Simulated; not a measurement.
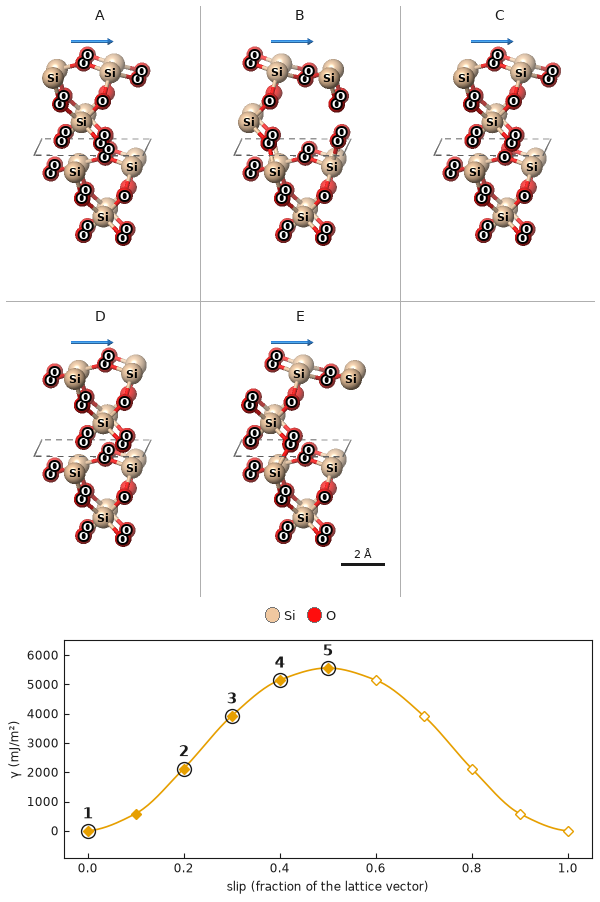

Solid SiO₂ (P6_222): the crystal above a cut along the (1 0 0) plane of the conventional cell (between a plane of O below and one of O above, 0.92 Å apart) is slid rigidly by fractions of an in-plane lattice vector 5.10 Å long (a generalised stacking fault). One cut stands in each cell, which starts 8.8 Å high; nothing is relaxed, and the dashed outline marks the cut, the arrow on top the direction of slip. The frames are shuffled; the numbered points of the plot belong to them. Hollow markers are points alike by symmetry, not computed again. The picture is a ball-and-stick view of the layers on both sides of the cut, seen from the side, nearly along the cut plane.

Method: DFT PBE, scalar-relativistic, plane waves, PAW. (plane-wave cutoff 420 eV; k-point mesh 5 × 4 × 3; occupations gaussian; smearing width 0.05 eV; no spin polarisation). Energies (free energies at the smearing named) are counted from the relaxed crystal.

### Match the frames to the points.

Point 1 is frame B (the slip 0.00, 0 mJ/m²); 2 is frame E (the slip 0.20, 2125 mJ/m²); 3 is frame A (the slip 0.30, 3925 mJ/m²); 4 is frame C (the slip 0.40, 5150 mJ/m²); 5 is frame D (the slip 0.50, 5562 mJ/m²). The curve starts and ends at zero, since a full lattice vector restores the crystal. Its highest computed point is 5562 mJ/m² at slip 0.50, which the unstable stacking-fault energy of this rigid path equals or slightly exceeds. No local minimum shows among the points, so there is no metastable fault on this line. The path is symmetric about half-way. Relaxation across the fault would lower the values.

Timing: 6 of the runs behind this (PBE single point; inputs of 18 atoms) needed 18 to 38 s of wall time each (median 25 s), on 2 threads of Arm Neoverse V2. Launch command: `dft run input.yaml --threads 2 --pin off --max-ram 5120MiB --backend cpu --events-out ev --progress --plain --runs-dir out`. The hosts were shared, so the times are rough. The program was a development build.
